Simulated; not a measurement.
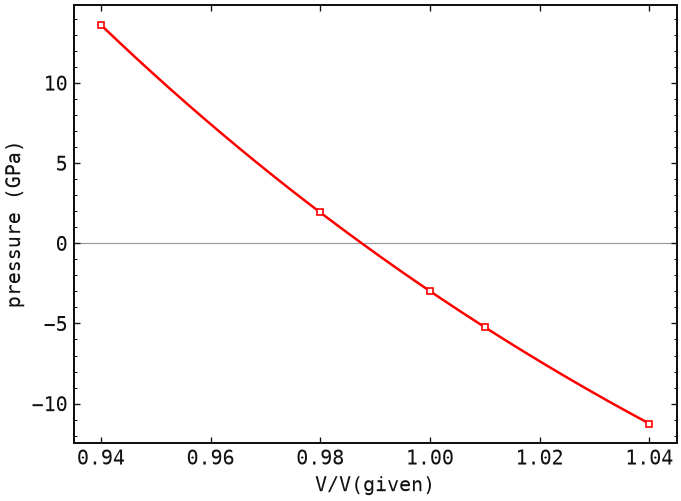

The picture above shows the pressure against V/V(given) for HfRh₃, space group Pm-3m (No. 221).

Structure:
```yaml
crystal:
  lattice:
    - [3.91100, 0.00000, 0.00000]
    - [0.00000, 3.91100, 0.00000]
    - [0.00000, 0.00000, 3.91100]
  atoms:
    - { symbol: Hf, position: [0.00000, 0.00000, 0.00000] }
    - { symbol: Rh, position: [0.00000, 0.50000, 0.50000] }
    - { symbol: Rh, position: [0.50000, 0.00000, 0.50000] }
    - { symbol: Rh, position: [0.50000, 0.50000, 0.00000] }
```

Calculation: periodic Kohn-Sham DFT of a crystal at fixed atoms, scaled to the stated factor times the given cell; pressure positive in compression. Level: PBEsol.

| setting | value |
| --- | --- |
| method | all-electron PAW |
| relativity | scalar |
| k mesh | 9×9×9 |
| occupations | Fermi–Dirac |
| smearing width | 0.05 eV |
| nucleus | Gaussian |

V(given) is 14.96 Å³/atom.

From this curve and the settings, what does the calculation give for the largest field gradient Vzz at the same points?

The largest field gradient Vzz rises from −4.572 1e21 V/m² at V/V(given) 0.94 to −3.045 1e21 V/m² at 1.04.

| V/V(given) | largest field gradient Vzz (1e21 V/m²) |
| --- | --- |
| 0.94 | −4.572 |
| 0.98 | −3.906 |
| 1.00 | −3.605 |
| 1.01 | −3.459 |
| 1.04 | −3.045 |

Limits of the calculation: field gradient without spin-orbit coupling on heavy atoms; no gap: field gradients move with the k mesh; no spin-orbit coupling on heavy atoms.

Time and hardware: 5 timed runs behind this (inputs of 4 atoms) needed 36 to 74 s of wall time each (median 38 s), on one thread of Arm Neoverse V1. Launch command: `dft run input.yaml --threads 1 --pin off --max-ram 4096MiB --backend cpu --events-out ev --progress --plain --runs-dir out`. The hosts were shared with other jobs. The program was a development build.
